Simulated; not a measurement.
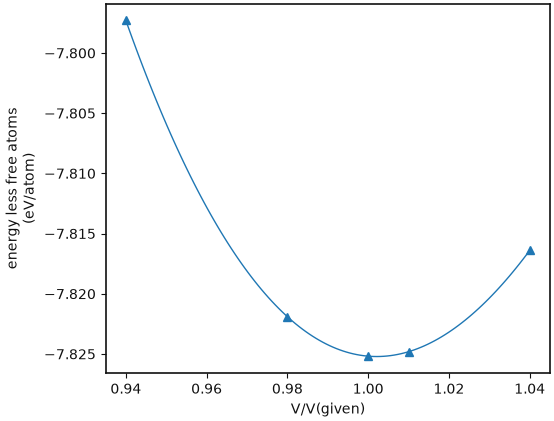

The plot gives the computed energy less free atoms against V/V(given).

Method: periodic Kohn-Sham DFT of a crystal at fixed atoms, scaled to the stated factor times the given cell; pressure positive in compression, energy less spherical unpolarised free atoms. Level: PBEsol.

For which of these solids was it computed?
A. RbLuSe₂, R-3m (No. 166), 29.1 Å³/atom
B. TiB₂, P6/mmm (No. 191), 8.6 Å³/atom
C. TaN, P6_3/mmc (No. 194), 9.9 Å³/atom
D. AlN, P6_3mc (No. 186), 10.4 Å³/atom

Answer. D, AlN: energy less free atoms from −7.8252 eV/atom to −7.7973 eV/atom, V0 10.45 Å³/atom, B0 201 GPa. The others give: RbLuSe₂, energy less free atoms from −5.0879 eV/atom to −5.0715 eV/atom; TiB₂, energy less free atoms from −8.2645 eV/atom to −8.2242 eV/atom; TaN, energy less free atoms from −10.1875 eV/atom to −9.9173 eV/atom.

For AlN, limits of the calculation: the atomic fractions, and in a volume scan the shape, are frozen while scaling, which makes layered, chain and framework solids too stiff.

For RbLuSe₂, limits of the calculation: no spin-orbit coupling on heavy atoms; the atomic fractions, and in a volume scan the shape, are frozen while scaling, which makes layered, chain and framework solids too stiff.

For TaN, limits of the calculation: no spin-orbit coupling on heavy atoms; the volumes run don't bracket the minimum of the energy, so any equilibrium value is extrapolated; the atomic fractions, and in a volume scan the shape, are frozen while scaling, which makes layered, chain and framework solids too stiff.

For TiB₂, limits of the calculation: the atomic fractions, and in a volume scan the shape, are frozen while scaling, which makes layered, chain and framework solids too stiff.

Run times: 17 timed runs behind this (inputs of 3 to 4 atoms) took 11 to 72 s of wall time each (median 44 s), on one thread of Arm Neoverse V1 or Intel Xeon 6975P-C (Granite Rapids). Launch command: `dft run input.yaml --threads 1 --pin off --max-ram 4096MiB --backend cpu --events-out ev --progress --plain --runs-dir out`. The hosts were shared with other jobs. The program was a development build.
